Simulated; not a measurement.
**Run report: SnO, geometry relaxation (part 1 of 2)**

SnO (slab, 4 atoms in the cell), computed with DFT PBE+D3(BJ), scalar-relativistic, plane waves, PAW, no spin polarisation.

The structure derives from an entry of the Crystallography Open Database. It belongs to a series of runs on one base structure; here: strain along x +0.020, atoms relaxed. Figures and captions count atoms from 1; the log counts them from 0 in places.

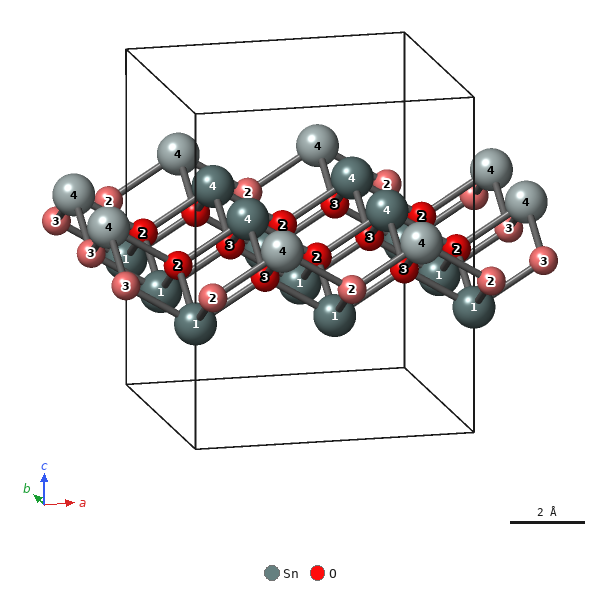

Figure 1. The structure as given in the input (ball-and-stick view of the 2 × 2 repeat of the cell, with the vacuum cut short, seen slightly off an axis; neighbours outside the cell are drawn fainter; atoms are numbered from 1 in the order of the input). An atom can appear more than once, as a periodic image. Near neighbours in the periodic cell (some may lie outside the picture): Sn has 4 O at 2.25 to 2.28 Å; O has 4 Sn at 2.25 to 2.28 Å.

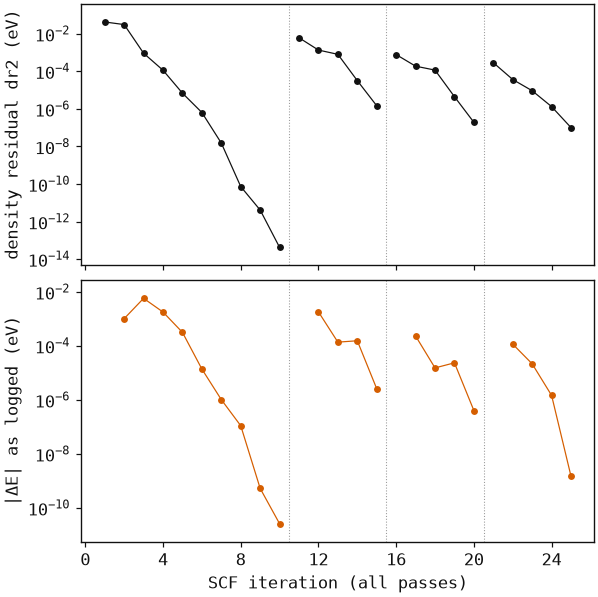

Figure 2. Convergence of the self-consistent field: density residual dr2 and size of the energy change against the SCF iteration. The dotted lines part the SCF passes of the relaxation: geometry steps, rejected trials and re-solves on a re-selected basis. The passes take 10, 5, 5 and 5 iterations.

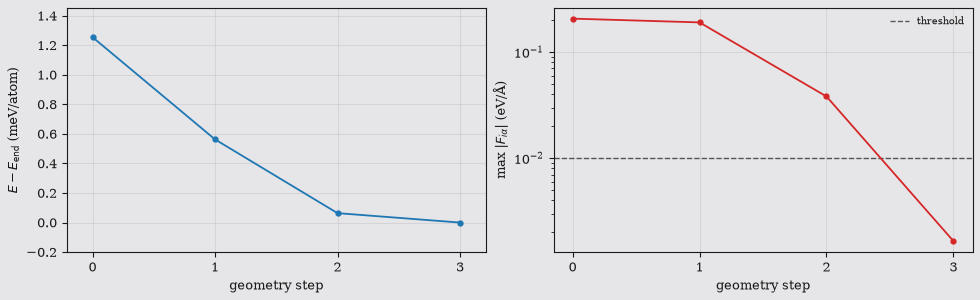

Figure 3. Progress of the relaxation, step by step (the first geometry is step 0 here and step 1 in the log).

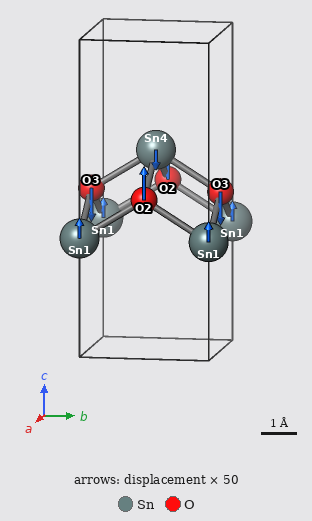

Figure 4. The starting structure with the displacements as blue arrows, magnified 50 times (ball-and-stick view of the cell of the calculation, with the vacuum cut short, seen slightly off an axis). Over 3 geometry steps the energy falls by 1.3 meV per atom. Largest force component: 0.21 eV/Å at the start, 0.0017 eV/Å at the end. The largest moves, 0.020 Å, are those of O2 and O3. By element the largest moves are O 0.020 Å, Sn 0.013 Å. The cell doesn't change. Distances before and after: O2–Sn4 2.279 → 2.262 Å, O3–Sn4 2.246 → 2.251 Å. (Atoms are counted from 1 in the order of the input.)

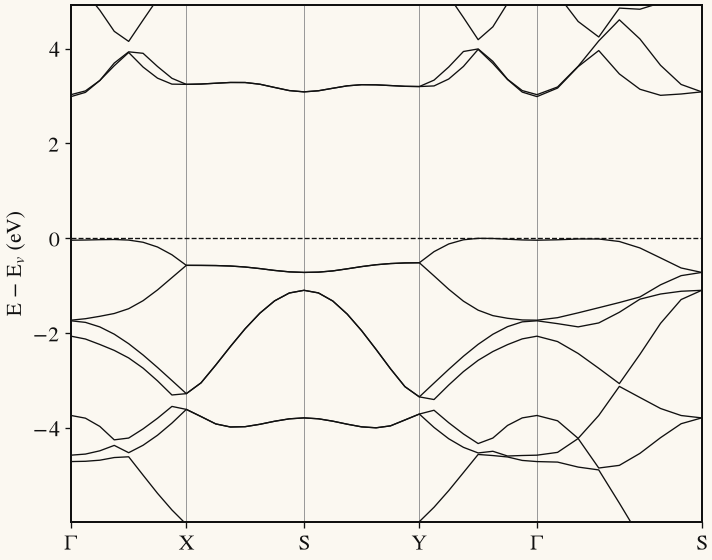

Figure 5. Band structure along Γ–X–S–Y–Γ–S, with energies from the valence-band top. There is a gap of 2.99 eV on this path.

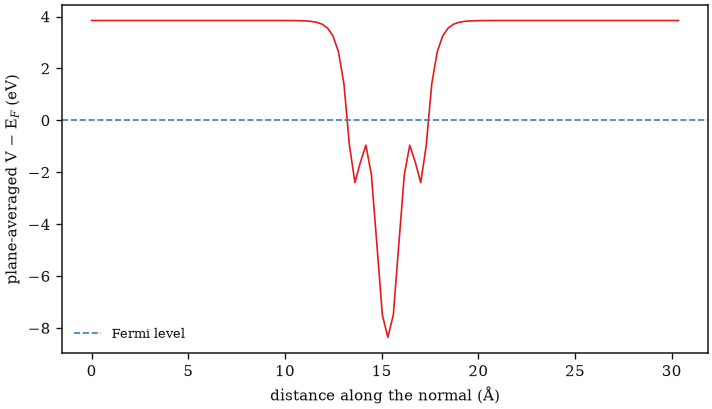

Figure 6. Plane average of the electrostatic potential energy of an electron across the cell, from the Fermi level. The vacuum level lies 3.85 eV above the Fermi level.

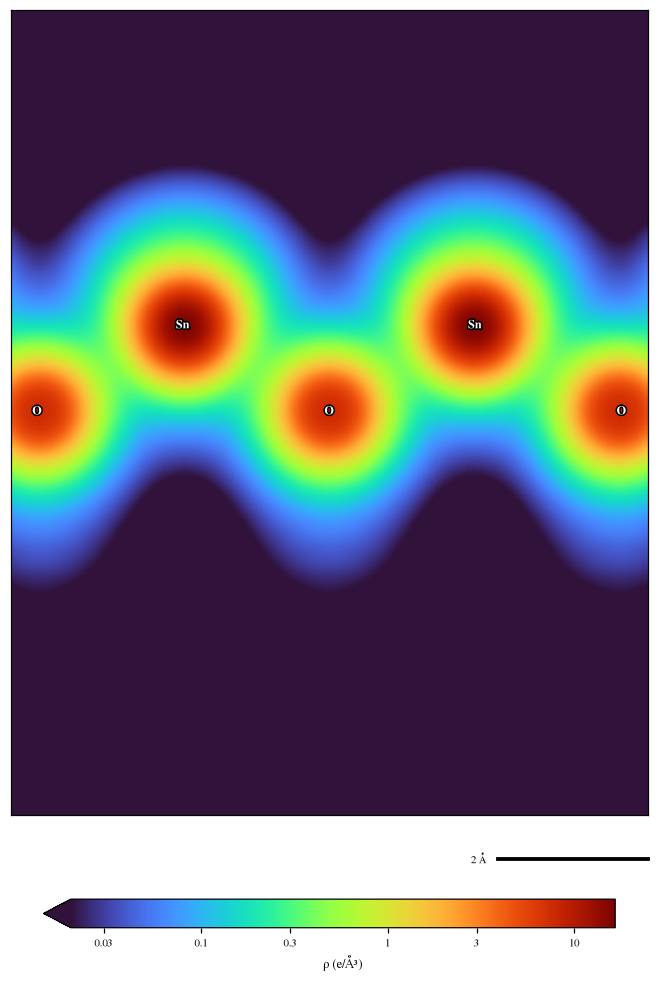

Figure 7. Valence electron density on the (010) plane of the calculation cell, a cut from vacuum to vacuum. Sn–O (2.26 Å): ρ at the midpoint is about 0.44 e/Å³. The density dies away to nearly zero in the vacuum. In a PAW calculation such maps are meaningful between the atoms, not at the nuclei.

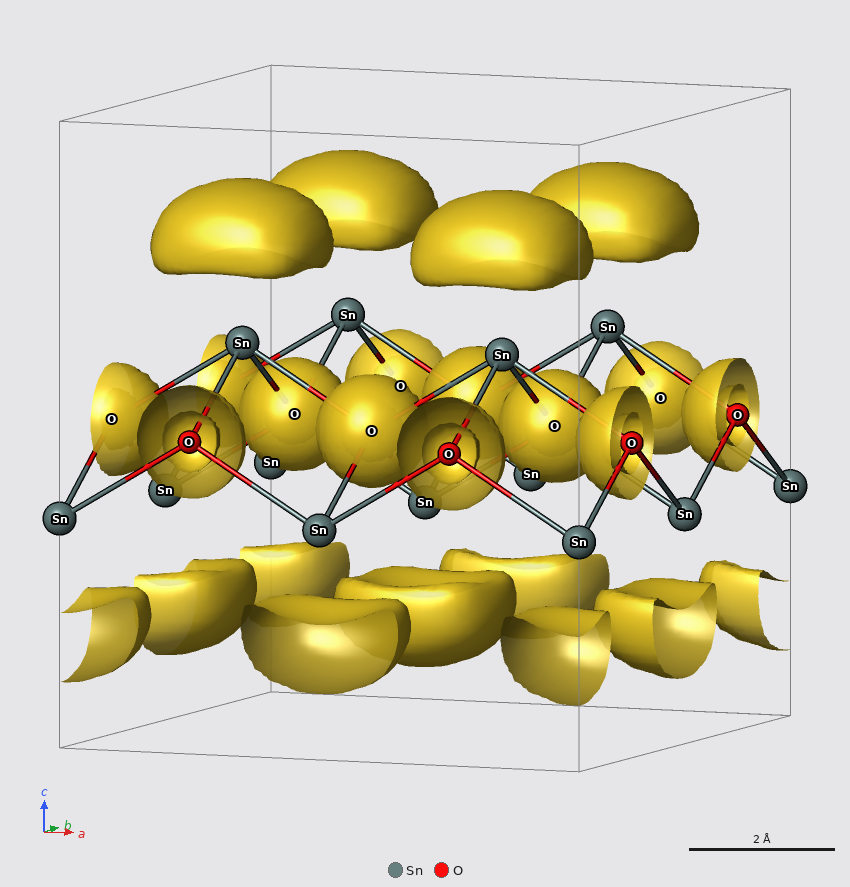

Figure 8. Isosurface of the electron localisation function at 0.75 (yellow), seen slightly off an axis. Core shells and regions of very low density are left out. Sticks mark near contacts. Values along some short contacts: Sn–O (2.25 Å): the ELF is about 0.20 at the midpoint.

The input that produced these results follows, with the program's output.

### The input
```yaml
crystal:
  lattice:
    - [3.8970639245, 5.3887e-06, 0.0]
    - [-5.3328e-06, 3.8206509064, 0.0]
    - [0.0, 0.0, 30.6344298628]
  atoms:
    - { symbol: Sn, position: [0.9998505514, 0.9998505514, 0.4614165619] }
    - { symbol: O, position: [0.9998515524, 0.4998510996, 0.5000006571] }
    - { symbol: O, position: [0.4998510996, 0.9998515524, 0.5000006571] }
    - { symbol: Sn, position: [0.4998494504, 0.4998494504, 0.5385847822] }
  periodic: [true, true, false]
basis:
  ecutwfc: 420
kpoints:
  mp_grid: { grid: [6, 6, 1] }
  band_path:
    path:
      - [0, 0, 0]
      - [0.5, 0, 0]
      - [0.5, 0.5, 0]
      - [0, 0.5, 0]
      - [0, 0, 0]
      - [0.5, 0.5, 0]
    npoints: 8
hamiltonian:
  xc: pbe
  dispersion: d3bj
scf:
  occupations: { method: gaussian, width: 0.02 }
output:
  forces: true
  stress: true
  eigenvalues: true
  write_density: true
  write_potential: true
  elf: true
  volumetric_format: npy
relax:
  adjacent_minimum: "off"
  f_tol: 0.01
  max_steps: 40
```

Launch command:
```bash
dft run input.yaml --threads 2 --pin off --max-ram 5120MiB --backend cpu --events-out ev --progress --plain --runs-dir out
```

### What the program printed
```
Warning: the atoms were moved onto the symmetric positions of the space group found under crystal.symmetry.tolerance 1.0e-5 (fractional; no operation is sought that the atoms, as they stand in a round, miss by more than twice it, and no atom is moved by as much as it), and the run uses the moved positions. Before a round's move an operation carried an atom to 1.32e-5 Å from where it should land, the largest such distance. Atom 3 (counting from 0) moved farthest, by 2.16e-5 Å; the longest move in fractions of the cell, of whichever atom, is 0.18 of the tolerance, in 1 round. To run the atoms as typed, lower crystal.symmetry.tolerance until the operations that they miss are no longer found, or set crystal.symmetry.detect: false (a key that needs symmetry detection or time reversal refuses this as the deck is read). The positions used, in the order of the run's atom list: position: [0.99985066345, 0.99985066345, 0.4614158898500001]; position: [0.99985066345, 0.49985066345, 0.5]; position: [0.49985066345, 0.99985066345, 0.5]; position: [0.49985066345, 0.49985066345, 0.53858411015]; The lattice was moved too: crystal.lattice misses the space group found at crystal.symmetry.tolerance 1.0e-5 in a digit that the deck types, which is why this is a warning: making the lattice exact moves one of its numbers by a whole unit of that number's last typed decimal, or more. The operation that it misses by the most changes a squared length by the fraction 2.60e-8. The run uses the lattice that is a stretch of the typed one, with no rotation, onto the one that keeps every operation to a double's rounding (on a very oblique basis the stretch itself rounds by more); the deck's lattice vector that moved farthest moved by 2.54e-8 Å. To run the lattice as typed, set crystal.symmetry.tolerance under 2.60e-8, the least fraction by which an operation that the lattice misses changes a squared length (the same key also sets how far an atom may lie from its image, so lowering it can lose operations that the atoms keep only within it), or set crystal.symmetry.detect: false, as for the atoms. crystal.lattice made exact, in Å and degrees: [[3.8970639244999647, 5.41407799998041e-6, 0.0], [-5.3079196078621645e-6, 3.8206509064000347, 0.0], [0.0, 0.0, 30.6344298628]]. Pasted over the deck's crystal.lattice, beside positions in fractional coordinates, it runs the same cell (given as lengths and angles, that cell in the form's own orientation, a rigid turn of the misfit's size from the one run here, for which a checkpoint.post_process_only pass over this run's state can be refused: where this run relaxes nothing, give such a pass this deck's own crystal.lattice, as typed; behind a relaxation, as crystal.lattice, the state's own cell, identity.cell in its checkpoint.json), and a matrix so pasted ends this notice, except on a very skew basis of the lattice, where the rounding of the pasted numbers themselves can read as a misfit: the cell is then moved again, and that move is told again. The lattice as run is in this notice's lattice.as_run_ang field (Run.prep()["deck_notices"] in Python, the deck_notice line of an events file, deck_notices of dft run --dry-run=json, or deck_notices in record.json in the deck's checkpoint.write directory).
Warning: output.stress: scf.convergence.dr2_threshold = 1e-7 eV (the SCF's general default) is looser than the 4e-10 eV advised for a printed stress (1e-10 eV for each atom of the cell: 4). What an SCF threshold leaves in a stress goes as its square root, and in the free energy as the threshold itself, and one threshold admits the most on a small cell: of the crystals measured, under no hybrid functional and no lock of the moments, on runs that ended without the residual-converged pass, on stresses that held no estimate of that error, the worst erred by over 100 MPa in a component at 1e-7 eV an atom and by under 5 at 1e-10. Every solve of this run answers to scf.convergence.dr2_threshold, and the tensor of one is reported: a single SCF on the reported geometry and on this run's grids (its basis.xc_grid and basis.ecutrho_ratio typed), with scf.convergence.dr2_threshold at 4e-10 eV or tighter, prints it and tightens no other solve. Else set scf.convergence.dr2_threshold to 4e-10 eV or tighter. The threshold is an SCF's pass mark: one that does not reach it within its budget of iterations ends unconverged, or closes short of it on a stop that the run arms, and scf.convergence.dr2_threshold's page says what that costs each kind of run
Engine: dft, x86_64-unknown-linux-gnu
Pseudopotentials: kind: paw
Pseudopotential: Sn, paw, valence charge 14, recommended cutoff 420 eV (normal), Sn.paw
Pseudopotential: O, paw, valence charge 6, recommended cutoff 420 eV (normal), O.paw
Functional definition: PBE
  parameter kappa = 0.804
  parameter beta = 0.06672455060314922
  exchange = pbe_x(kappa = kappa, mu = beta*pi^2/3)
  correlation = pbe_c(beta = beta)
Crystal: 4 atoms, lattice volume = 456.126 Å³
Basis set: ecut = 420 eV, 8967 PW (Γ), exchange–correlation on 54×54×432 points (8 copies of the dense FFT grid, shifted against one another)
Bands: 24, of which v1, the nominal top of the filled ones, is band 20 counted from 1 (19 counted from 0)
Symmetry: 8 space group operations
Space group: Pmmn (ITA 59), of the structure as read, at distance tolerance 7.7e-5 Å
k-points: 16 of 36
Non-local potential: Sn, projectors of the file, l = 0: 2, l = 1: 2, l = 2: 2, l = 3: 2
Non-local potential: O, projectors of the file, l = 0: 2, l = 1: 2, l = 2: 1
PAW form: soft (Blöchl's): semilocal exchange-correlation on the pseudo side does not see the compensation charge
PAW one-centre angular grid: Sn, 590 points (default); XC on 64 Gauss nodes
PAW one-centre angular grid: O, 110 points (default); XC on 64 Gauss nodes
Initial density: superposition of atomic densities (neutral atoms: chi_scale 0, normalization atom), corrected by the library's trained network
Initial wavefunctions: pseudopotential atomic-orbital guess
Functional: x = pbe(κ = 0.804, μ = 0.2195149727645171), c = pbe(β = 0.06672455060314922)
```

Timing: the PBE+D3(BJ) relaxation behind this (4 atoms in its input) took 12 s (wall time) on 2 threads of AMD EPYC 9R45 (Zen 5), with a peak memory of 0.72 GiB. The host was shared, and the program was a development build.
